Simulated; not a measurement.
# TiAl₃: 5 runs along one coordinate

System: TiAl₃ (Pm, 4 atoms in the cell).
Method: DFT PBEsol, scalar-relativistic, plane waves, PAW, no spin polarisation.

The 5 runs differ only in the geometry, by a shift of atoms along one path in a fixed cell. The shift s is measured from run 3: Al3 moves along the Cartesian direction (0.00, 1.00, 0.00), and Al2 and Al4 with it in fixed proportion. The structure derives from a Materials Project entry.

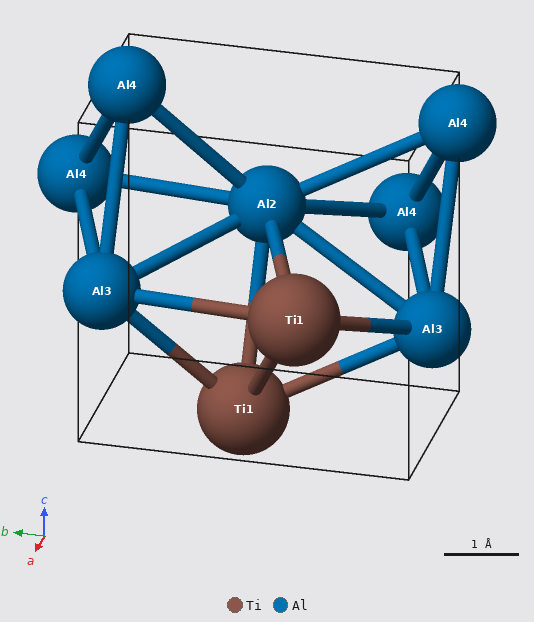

Figure 1. The structure of run 3 (ball-and-stick view of the cell of the calculation, seen at an oblique angle; atoms are numbered from 1 in the order of the input). An atom can appear more than once, as a periodic image.

## Input of run 3
```yaml
crystal:
  lattice:
    - [2.7813912058, 0.0, 0.0]
    - [0.0, 4.6710700323, 0.0]
    - [0.0, 0.0, 4.8934030395]
  atoms:
    - { symbol: Ti, position: [0.0, 0.5, 0.1631682049] }
    - { symbol: Al, position: [0.5, 0.5053520927, 0.664046524] }
    - { symbol: Al, position: [0.5, 0.0053520927, 0.3331101826] }
    - { symbol: Al, position: [0.0, 0.0053520927, 0.8396740885] }
basis:
  ecutwfc: 420
kpoints:
  mp_grid: { grid: [18, 10, 10] }
hamiltonian:
  xc: pbesol
scf:
  occupations: { method: gaussian, width: 0.15 }
output:
  forces: true
  stress: true
  eigenvalues: true
```

Command:
```bash
dft run input.yaml --threads 1 --pin off --max-ram 2560MiB --backend cpu --events-out ev --progress --plain --runs-dir out
```

Run 4 differs from it as follows:
```diff
-    - { symbol: Al, position: [0.5, 0.5053520927, 0.664046524] }
-    - { symbol: Al, position: [0.5, 0.0053520927, 0.3331101826] }
-    - { symbol: Al, position: [0.0, 0.0053520927, 0.8396740885] }
+    - { symbol: Al, position: [0.5, 0.5160562782, 0.664046524] }
+    - { symbol: Al, position: [0.5, 0.0160562782, 0.3331101826] }
+    - { symbol: Al, position: [0.0, 0.0160562782, 0.8396740885] }
```

## Results, with one run withheld

```csv
run,shift s of Al3 (Å),"free energy per atom, from the lowest run given (meV)",pressure (GPa),force along the path (eV/Å)
1,−0.1250,7.79,0.28,0.668
2,−0.0750,1.55,0.08,0.332
3,0.0000,0.00,0.03,−0.165
4,0.0500,?,?,?
5,0.0625,5.84,0.22,−0.583
```

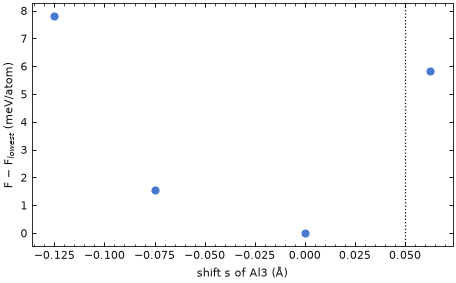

Figure 2. Free energy per atom of the runs given; the dotted line marks run 4.

Fit the runs given and predict run 4.

A quadratic polynomial in the coordinate, fitted to the 4 runs given, misses them by under 0.01 meV per atom. With x = s + 0.0344, it reads F = −0.45008 − 15.62 x + 831.24 x² (meV per atom). At run 4 it gives 4.15 meV per atom, and the run itself gives 4.15. The slope of the fit gives a force −dF/ds of −0.499 eV/Å along the path (summed over the atoms that move), and the printed forces give −0.499 eV/Å. The fit has its minimum at s = −0.0250 Å.

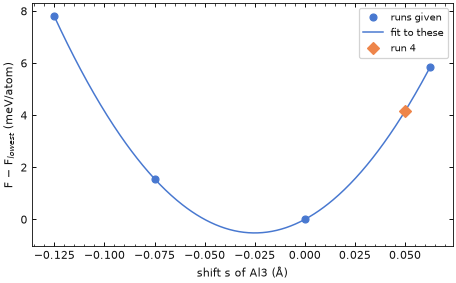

Figure 3. The fit and the withheld run.

## Output, shortened to warnings, some set-up lines, iterations and results (run 4)
```
Basis set: ecut = 420 eV, 1243 PW (Γ), exchange–correlation on 40×64×72 points (8 copies of the dense FFT grid, shifted against one another)
Symmetry: 2 space group operations
k-points: 520 of 1800 (time reversal used)
Initial density: superposition of atomic densities (neutral atoms: chi_scale 0, normalization atom), corrected by the library's trained network
[...]
SCF iter   1: F=—  HF=-4048.521021 eV  |F-HF|=—  |Δ(HF+E_count)|=         —  Δρ=4.42e-3  dr2=1.61e-2  ethr=1.77e-3  ⟨swp⟩=5.4  Hψ=44639  notcnv=0
SCF iter   2: F=—  HF=-4048.518371 eV  |F-HF|=—  |Δ(HF+E_count)|=   2.65e-3  Δρ=2.15e-3  dr2=4.35e-3  ethr=7.66e-5  ⟨swp⟩=1.0  Hψ=11960  notcnv=0
SCF iter   3: F=—  HF=-4048.517402 eV  |F-HF|=—  |Δ(HF+E_count)|=   9.69e-4  Δρ=3.46e-4  dr2=1.47e-4  ethr=2.07e-5  ⟨swp⟩=2.2  Hψ=10158  notcnv=0
SCF iter   4: F=—  HF=-4048.517366 eV  |F-HF|=—  |Δ(HF+E_count)|=   3.63e-5  Δρ=4.52e-5  dr2=1.38e-6  ethr=6.98e-7  ⟨swp⟩=2.0  Hψ=10473  notcnv=0
SCF iter   5: F=—  HF=-4048.517436 eV  |F-HF|=—  |Δ(HF+E_count)|=   6.96e-5  Δρ=1.22e-5  dr2=1.19e-7  ethr=6.59e-9  ⟨swp⟩=2.0  Hψ=11130  notcnv=0
SCF iter   6: F=-4048.517436 eV  HF=-4048.517436 eV  |F-HF|=4.77e-9  |Δ(HF+E_count)|=   2.86e-8  Δρ=3.84e-6  dr2=6.40e-9  ethr=4.76e-10  ⟨swp⟩=3.9  Hψ=27180  notcnv=0
SCF 1 converged in 6 iterations: F = -4048.517436 eV  dr2 = 6.40e-9
SCF converged after 6 iterations
Free energy (F): -4048.517436 eV
Harris-Foulkes:  -4048.517436 eV  (|F-HF|=4.77e-9)
Internal energy: -4048.487299 eV  (E = F + TS)
E sigma→0 (E₀):  -4048.502367 eV
Entropy (-TS):   -0.030137 eV (-7.534 meV/atom)
Fermi energy:    9.538300 eV
--- Per-component energies (eV) ---
  E_band       = -151.818277
  E_kinetic    = 343.839757
  E_local      = -1289.418231  (includes V_loc(G=0)·N_el)
  E_nonlocal   = 41.591833
  E_hartree    = 572.587191
  E_xc         = -216.177974
  E_vxc        = -210.616500  (∫ρ·V_xc dr)
  E_paw        = -2387.515083  (= ΣΔE_a)
  E_vpaw       = -182.389747  (= ΣTr[D̂ρ^β])
  E_aug_tail   = 0.000110  (compensation charges beyond the density's cutoff)
  E_ewald      = -1113.591703
  E_core_change = 0.196801  (= ΣΔE_core)
  E_smearing   = -0.030137  (= −TS)
  E_closure    = -0.000000  (closes the sum)
  Σ components = -4048.517436   (vs F -4048.517436, Δ=0.00e0)
--- Forces (eV/Å), atoms counted from 1 ---
  atom   1  Ti     0.00000000     0.49886301     0.00225664
  atom   2  Al     0.00000000     0.04503523    -0.00103427
  atom   3  Al     0.00000000    -0.36702302     0.01785878
  atom   4  Al     0.00000000    -0.17687713    -0.01910511
  max |Σ_I F_I| component: 2.40e-5 eV/Å
--- Stress (GPa, compression-positive) ---
        0.086214       0.000000       0.000000
        0.000000       0.243399       0.245994
        0.000000       0.245995       0.163837
  P = ⅓ Tr σ = 0.1645 GPa (1.645 kbar)
```

Cost: 5 timed runs behind this (PBEsol single point; inputs of 4 atoms) took 30 to 43 s of wall time each (median 32 s), on one thread of Intel Xeon Platinum 8488C (Sapphire Rapids). The hosts were shared, and the program was a development build.
